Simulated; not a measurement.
**Single-point calculation, with input and output: GaP**

System: GaP (slab, 4 atoms in the cell).
Method: DFT PBEsol, scalar-relativistic, plane waves, PAW, PAW set soft_1, no spin polarisation.

The structure derives from an entry of the Crystallography Open Database. Figures and captions count atoms from 1; the log counts them from 0 in places.

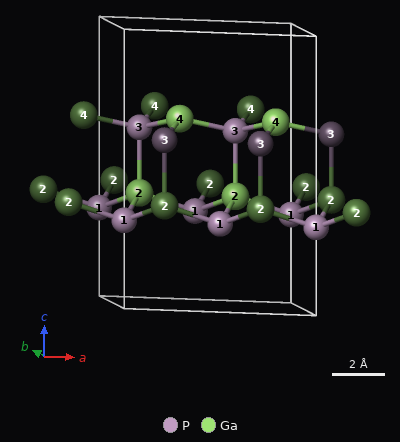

**Figure 1.** The structure (ball-and-stick view of the 2 × 1 repeat of the cell, with the vacuum cut short, seen slightly off an axis; neighbours outside the cell are drawn fainter; atoms are numbered from 1 in the order of the input). An atom can appear more than once, as a periodic image. Near neighbours in the periodic cell (some may lie outside the picture): P has 3 Ga at 2.36 Å; Ga has 4 P at 2.36 to 2.55 Å; P has 4 Ga at 2.29 to 2.55 Å; Ga has 3 P at 2.29 Å.

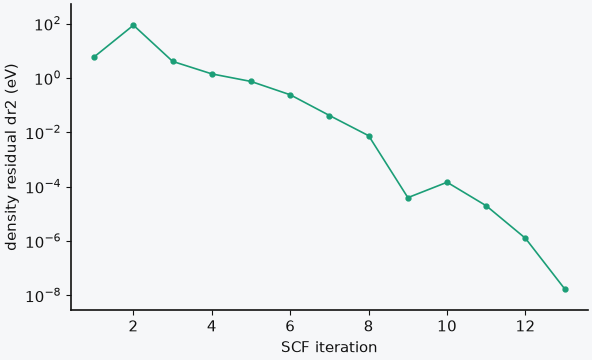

**Figure 2.** Convergence of the self-consistent field: density residual dr2 against the SCF iteration. The residual falls unevenly and jumps up by a factor of two or more 2 times on the way down.

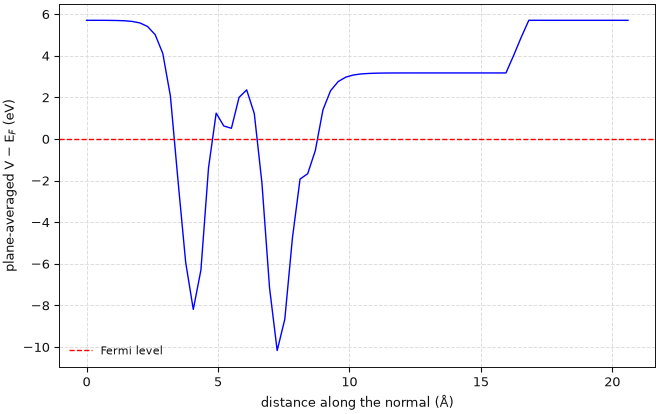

**Figure 3.** Plane average of the electrostatic potential energy of an electron across the cell, from the Fermi level. The vacuum level lies 3.18 eV above the Fermi level on the upper side and 5.71 eV on the lower.

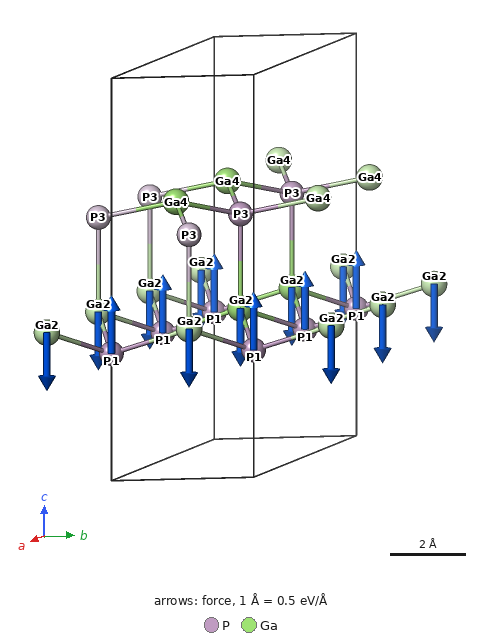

**Figure 4.** Forces on the atoms as blue arrows (ball-and-stick view of the 2 × 1 repeat of the cell, with the vacuum cut short, seen slightly off an axis; neighbours outside the cell are drawn fainter; atoms are numbered from 1 in the order of the input); the smallest are left out. The largest act on P1 (0.79 eV/Å); Ga2 (0.79 eV/Å). The geometry is not a stationary point of this energy.

The input that produced these results follows, with the program's output.

Input file:
```yaml
crystal:
  lattice:
    - [3.8458659565, 0.0, 0.0]
    - [-1.9229329783, 3.3306176179, 0.0]
    - [0.0, 0.0, 20.8887347959]
  atoms:
    - { symbol: P, position: [0.0, 0.0, 0.1914907743] }
    - { symbol: Ga, position: [0.3333333333, 0.6666666667, 0.2290724713] }
    - { symbol: P, position: [0.3333333333, 0.6666666667, 0.3512942673] }
    - { symbol: Ga, position: [0.6666666667, 0.3333333333, 0.3776549836] }
basis:
  ecutwfc: 420
kpoints:
  mp_grid: { grid: [9, 9, 1] }
hamiltonian:
  xc: pbesol
  pseudopotentials: { kind: paw, paw: { folder: soft_1 } }
scf:
  occupations: { method: gaussian, width: 0.05 }
output:
  forces: true
  eigenvalues: true
efield:
  axis: 3
  dipole_correction: true
  ramp_width: 0.04
```

Launched with:
```bash
dft run input.yaml --threads 1 --pin off --max-ram 3072MiB --backend cpu --events-out ev --progress --plain --runs-dir out
```

What the program printed:
```
Warning: [file] the record states the generating functional pbe (its physics header spells it `PBE`), which answers neither for hamiltonian.xc's functional nor for the pbesol family's — results may be inconsistent (PPs are generated against a specific XC)
Warning: [file] the record states the generating functional pbe (its physics header spells it `PBE`), which answers neither for hamiltonian.xc's functional nor for the pbesol family's — results may be inconsistent (PPs are generated against a specific XC)
Engine: dft, x86_64-unknown-linux-gnu
Pseudopotentials: kind: paw
Pseudopotential: P, paw, valence charge 5, recommended cutoff 420 eV (normal), [file]
Pseudopotential: Ga, paw, valence charge 13, recommended cutoff 420 eV (normal), [file]
Functional definition: PBEsol
  exchange = pbesol_x
  correlation = pbesol_c
Crystal: 4 atoms, lattice volume = 267.566 Å³
Basis set: ecut = 420 eV, 5193 PW (Γ), exchange–correlation on 54×54×288 points (8 copies of the dense FFT grid, shifted against one another)
Bands: 22, of which v1, the nominal top of the filled ones, is band 18 counted from 1 (17 counted from 0)
Symmetry: 6 space group operations
Space group: P3m1 (ITA 156), of the structure as read, at distance tolerance 6.4e-5 Å
k-points: 12 of 81 (time reversal used)
Non-local potential: P, projectors of the file, l = 0: 2, l = 1: 2, l = 2: 1
Non-local potential: Ga, projectors of the file, l = 0: 2, l = 1: 2, l = 2: 3, l = 3: 1
PAW form: soft (Blöchl's): semilocal exchange-correlation on the pseudo side does not see the compensation charge
PAW frozen core: P, regenerated for the run's functional, and the local potential with it (the file was generated under x = pbe(κ = 0.804, μ = 0.2195149727645171), c = pbe(β = 0.06672455060314922))
PAW frozen core: Ga, regenerated for the run's functional, and the local potential with it (the file was generated under x = pbe(κ = 0.804, μ = 0.2195149727645171), c = pbe(β = 0.06672455060314922))
PAW one-centre angular grid: P, 110 points (default); XC on 64 Gauss nodes
PAW one-centre angular grid: Ga, 590 points (default); XC on 64 Gauss nodes
Initial density: superposition of atomic densities (neutral atoms: chi_scale 0, normalization atom)
Initial wavefunctions: pseudopotential atomic-orbital guess
Functional: x = pbesol(κ = 0.804, μ = 0.12345679012345678), c = pbesol(β = 0.046)
SCF iter   1: F=—  HF=-8967.380840 eV  |F-HF|=—  |Δ(HF+E_count)|=         —  Δρ=2.67e-2  dr2=5.99e0  ethr=3.10e-3  p=-0.000 e·Å  D=-1.72e-6 V/Å  ΔV_dip=0.00 eV  dr2_dipole=1.46e0  V_vac-E_F(+/−)=6.01/6.01 eV  ⟨swp⟩=9.3  Hψ=1623  notcnv=0
efield: sawtooth ramp at fractional position 0.7646 (placed from the atoms, in the widest stretch of the axis that holds none; the zero of the levels goes with the place), width 0.0400; the density the first Hamiltonian is built on has a dipole p = -0.000 e·Å; the dipole correction subtracts the counter field D = -1.72e-6 V/Å, which shifts the + side's vacuum level by +0.00 eV against the − side's; the planar-averaged density in the ramp window peaks in size at 3.6e-6 e/Å³
preconditioner: auto → Resta (q_TF=auto, 1.953 Å⁻¹)  ε∞=2.1  [insulator: Δε(μ)=2.050 eV  Ē_g=12.959 eV  σ=0.050 eV  W_gap=1.00  n_scr=30 (ndim 8)  ℏωp=13.6 eV  f_vac=0.619  D(μ)=0.00/eV (n_scr^D=0)  ε∞_Penn≈2.1  vacuum switching on, ρ_ref=1.2e-2 e/Å³]
SCF iter   2: F=—  HF=-8970.396119 eV  |F-HF|=—  |Δ(HF+E_count)|=    3.02e0  Δρ=4.10e-2  dr2=8.74e1  ethr=3.10e-3  p=0.528 e·Å  D=3.57e-1 V/Å  ΔV_dip=-7.46 eV  dr2_dipole=3.26e1  V_vac-E_F(+/−)=1.00/8.46 eV  ⟨swp⟩=5.3  Hψ=761  notcnv=0  recentre
preconditioner: auto → LDOS  [insulator: Δε(μ)=0.064 eV  Ē_g=12.901 eV  σ=0.050 eV  W_gap=0.64  n_scr=30 (ndim 8)  ℏωp=13.6 eV  f_vac=0.627  D(μ)=3.40/eV (n_scr^D=10)  ε∞_Penn≈2.1  β→1.0]
SCF iter   3: F=—  HF=-8966.984672 eV  |F-HF|=—  |Δ(HF+E_count)|=    3.41e0  Δρ=2.10e-2  dr2=4.07e0  ethr=3.10e-3  p=0.018 e·Å  D=1.19e-2 V/Å  ΔV_dip=-0.25 eV  dr2_dipole=1.10e0  V_vac-E_F(+/−)=5.58/5.83 eV  ⟨swp⟩=4.3  Hψ=686  notcnv=0  defer=1
SCF iter   4: F=—  HF=-8966.502292 eV  |F-HF|=—  |Δ(HF+E_count)|=   4.82e-1  Δρ=1.33e-2  dr2=1.41e0  ethr=3.10e-3  p=0.116 e·Å  D=7.86e-2 V/Å  ΔV_dip=-1.64 eV  dr2_dipole=3.17e-1  V_vac-E_F(+/−)=4.46/6.10 eV  ⟨swp⟩=2.7  Hψ=417  notcnv=0
SCF iter   5: F=—  HF=-8966.317507 eV  |F-HF|=—  |Δ(HF+E_count)|=   1.85e-1  Δρ=4.57e-3  dr2=7.43e-1  ethr=3.10e-3  p=0.215 e·Å  D=1.45e-1 V/Å  ΔV_dip=-3.03 eV  dr2_dipole=2.64e-1  V_vac-E_F(+/−)=2.86/5.89 eV  ⟨swp⟩=3.7  Hψ=543  notcnv=0
SCF iter   6: F=—  HF=-8966.284747 eV  |F-HF|=—  |Δ(HF+E_count)|=   3.28e-2  Δρ=2.36e-3  dr2=2.40e-1  ethr=2.06e-3  p=0.198 e·Å  D=1.34e-1 V/Å  ΔV_dip=-2.80 eV  dr2_dipole=8.43e-2  V_vac-E_F(+/−)=3.02/5.82 eV  ⟨swp⟩=1.1  Hψ=345  notcnv=0
SCF iter   7: F=—  HF=-8966.272089 eV  |F-HF|=—  |Δ(HF+E_count)|=   1.27e-2  Δρ=9.39e-4  dr2=4.15e-2  ethr=6.68e-4  p=0.188 e·Å  D=1.27e-1 V/Å  ΔV_dip=-2.65 eV  dr2_dipole=1.45e-2  V_vac-E_F(+/−)=3.10/5.75 eV  ⟨swp⟩=2.1  Hψ=292  notcnv=0
SCF iter   8: F=—  HF=-8966.270131 eV  |F-HF|=—  |Δ(HF+E_count)|=   1.96e-3  Δρ=4.36e-4  dr2=7.47e-3  ethr=1.15e-4  p=0.184 e·Å  D=1.24e-1 V/Å  ΔV_dip=-2.59 eV  dr2_dipole=2.68e-3  V_vac-E_F(+/−)=3.14/5.73 eV  ⟨swp⟩=1.5  Hψ=278  notcnv=0
SCF iter   9: F=—  HF=-8966.269679 eV  |F-HF|=—  |Δ(HF+E_count)|=   4.52e-4  Δρ=9.03e-5  dr2=3.93e-5  ethr=2.07e-5  p=0.180 e·Å  D=1.22e-1 V/Å  ΔV_dip=-2.54 eV  dr2_dipole=4.06e-6  V_vac-E_F(+/−)=3.17/5.71 eV  ⟨swp⟩=1.3  Hψ=279  notcnv=0
SCF iter  10: F=—  HF=-8966.269698 eV  |F-HF|=—  |Δ(HF+E_count)|=   1.90e-5  Δρ=6.25e-5  dr2=1.45e-4  ethr=1.09e-7  p=0.180 e·Å  D=1.22e-1 V/Å  ΔV_dip=-2.54 eV  dr2_dipole=5.29e-5  V_vac-E_F(+/−)=3.17/5.71 eV  ⟨swp⟩=3.0  Hψ=514  notcnv=0
SCF iter  11: F=—  HF=-8966.269691 eV  |F-HF|=—  |Δ(HF+E_count)|=   7.09e-6  Δρ=2.57e-5  dr2=1.97e-5  ethr=1.09e-7  p=0.179 e·Å  D=1.21e-1 V/Å  ΔV_dip=-2.53 eV  dr2_dipole=6.13e-6  V_vac-E_F(+/−)=3.18/5.71 eV  ⟨swp⟩=1.8  Hψ=280  notcnv=0
SCF iter  12: F=—  HF=-8966.269690 eV  |F-HF|=—  |Δ(HF+E_count)|=   1.16e-6  Δρ=6.59e-6  dr2=1.25e-6  ethr=5.47e-8  p=0.179 e·Å  D=1.21e-1 V/Å  ΔV_dip=-2.53 eV  dr2_dipole=3.84e-7  V_vac-E_F(+/−)=3.18/5.71 eV  ⟨swp⟩=1.0  Hψ=272  notcnv=0
SCF iter  13: F=-8966.269690 eV  HF=-8966.269690 eV  |F-HF|=1.46e-8  |Δ(HF+E_count)|=   5.34e-8  Δρ=1.42e-6  dr2=1.72e-8  ethr=2.78e-10  p=0.179 e·Å  D=1.21e-1 V/Å  ΔV_dip=-2.53 eV  dr2_dipole=1.70e-9  V_vac-E_F(+/−)=3.18/5.71 eV  ⟨swp⟩=8.2  Hψ=1515  notcnv=0
SCF 1 converged in 13 iterations: F = -8966.269690 eV  dr2 = 1.72e-8
  greatest PAW one-centre occupation: 0.995 electrons in one spin orbital (limit 2), on the Ga atom at site 3 (counted from 0), in its partial waves of l = 2
SCF converged after 13 iterations
Free energy (F): -8966.269690 eV
Harris-Foulkes:  -8966.269690 eV  (|F-HF|=1.46e-8)
Internal energy: -8966.268730 eV  (E = F + TS)
E sigma→0 (E₀):  -8966.269210 eV
Entropy (-TS):   -0.000960 eV (-0.240 meV/atom)
Fermi energy:    -0.822073 eV
Dipole field:    D = 0.121120 V/Å  (p = 0.179096 e·Å, saw-weighted, corrected)
Work function:   Φ+ = 3.1765 eV   Φ− = 5.7066 eV
Levels:          The Fermi level and band energies are counted from a zero that moves with the ramp; work functions are not
--- Per-component energies (eV) ---
  E_band       = -420.068478
  E_kinetic    = 357.587278
  E_local      = -20001.972813  (includes V_loc(G=0)·N_el)
  E_nonlocal   = -120.656573
  E_hartree    = 10200.722575
  E_xc         = -268.064148
  E_vxc        = -231.540441  (∫ρ·V_xc dr)
  E_paw        = -4987.520326  (= ΣΔE_a)
  E_vpaw       = -824.048539  (= ΣTr[D̂ρ^β])
  E_aug_tail   = -0.000425  (compensation charges beyond the density's cutoff)
  E_efield     = 0.010846  (sawtooth field / dipole correction)
  E_vefield    = -0.880924  (∫n·V_field dr)
  E_ewald      = 5851.806704
  E_core_change = 1.818150  (= ΣΔE_core)
  E_smearing   = -0.000960  (= −TS)
  E_closure    = -0.000000  (closes the sum)
  Σ components = -8966.269690   (vs F -8966.269690, Δ=0.00e0)
--- Forces (eV/Å), atoms counted from 1 ---
  atom   1  P      0.00000000     0.00000000     0.79462149
  atom   2  Ga     0.00000000    -0.00000000    -0.79441813
  atom   3  P      0.00000000     0.00000000     0.00794197
  atom   4  Ga     0.00000000     0.00000000    -0.00814539
  max |Σ_I F_I| component: 6.19e-8 eV/Å
--- Band table (eV; the first three rows and the last of 12) ---
  k-point 0: bands = ["-16.9763", "-16.8721", "-16.8721", "-16.7964", "-16.7964", "-15.2895", "-15.1801", "-15.1801", "-15.1053", "-15.1053", "-13.9190", "-11.7583", "-6.3653", "-3.0130", "-3.0130", "-2.8449", "-0.8526", "-0.8526", "-0.4879", "0.3555", "1.7243", "2.2849"]
  k-point 1: bands = ["-16.9724", "-16.8748", "-16.8683", "-16.7983", "-16.7940", "-15.2843", "-15.1861", "-15.1787", "-15.1074", "-15.1016", "-13.7875", "-11.6243", "-6.3079", "-4.1272", "-3.2559", "-2.7389", "-1.7991", "-1.0805", "0.1476", "0.5930", "2.1206", "2.3910"]
  k-point 2: bands = ["-16.9676", "-16.8776", "-16.8603", "-16.8028", "-16.7862", "-15.2731", "-15.2001", "-15.1762", "-15.1123", "-15.0911", "-13.4042", "-11.2359", "-6.4860", "-5.4565", "-3.7571", "-3.6342", "-2.1140", "-1.5604", "0.0090", "0.6430", "2.3112", "2.9845"]
  k-point 11: bands = ["-16.9618", "-16.8697", "-16.8559", "-16.8032", "-16.7767", "-15.2498", "-15.2205", "-15.1820", "-15.1088", "-15.0800", "-11.8181", "-9.6723", "-8.8084", "-7.0312", "-6.2576", "-4.2244", "-3.6305", "-1.3938", "-0.7915", "2.1650", "2.7564", "3.6072"]
```

Key numbers:

- outcome: converged
- electrons treated: 36
- free energy: −8966.2697 eV
- vacuum level above the Fermi level, top face: 3.18 eV
- vacuum level above the Fermi level, bottom face: 5.71 eV
- Fermi energy: −0.822 eV
- gap on the k-point mesh: 0.06 eV
- work function (upper face): 3.18 eV
- largest force (length of the vector): 0.795 eV/Å
- hardware: 1 thread of Intel Xeon (Granite Rapids), 32 GiB of memory available, shared host
- wall time: 4.5 s
- peak memory: 0.47 GiB

Warnings of the run: the PAW datasets were made with another functional.
